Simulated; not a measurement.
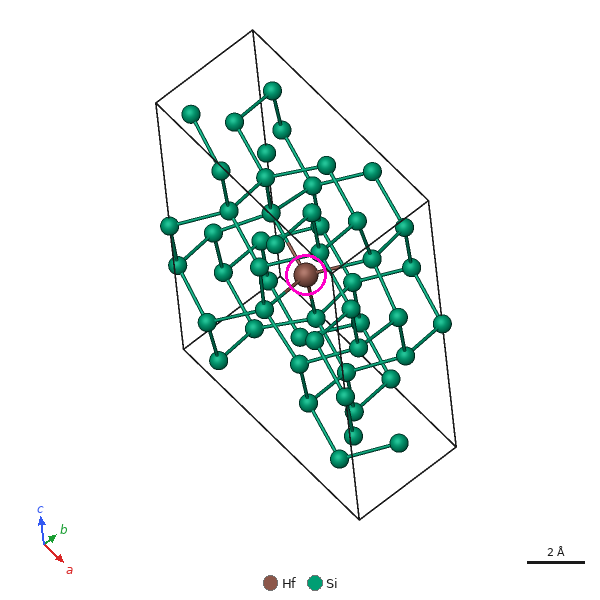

Drawn in the ball-and-stick manner and seen slightly off an axis. The lines enclose the supercell; boundary atoms appear with their images. The host is Si, in a cell of 40 sites, and the cell carries a charge of +1. A ring marks the defect's site.

> Where does the cell differ from the host, and how?

Hafnium on a silicon site (a substitutional impurity). It is bonded to four Si in a tetrahedral arrangement at about 2.6 Å.

The calculation used DFT PBE, scalar-relativistic, plane waves, PAW, with a basis cut at 420 eV, k-mesh 2×2×2, Gaussian smearing of 0.01 eV, collinear spins.

> Does the calculation give a net moment?

Yes, a net moment of 0.2 μB per cell in this solution, though bands are partly filled on the k-mesh, so it needn't be a moment of the defect.

The atoms were relaxed in the host's cell with the program, DFT PBE, scalar-relativistic, plane waves, PAW.

The PBE relaxation behind this (40 atoms in its input) took 88 s of wall time on 4 threads of Arm Neoverse V1, with a peak memory of 2.8 GiB. The machine was shared with other jobs. The program was a development build.
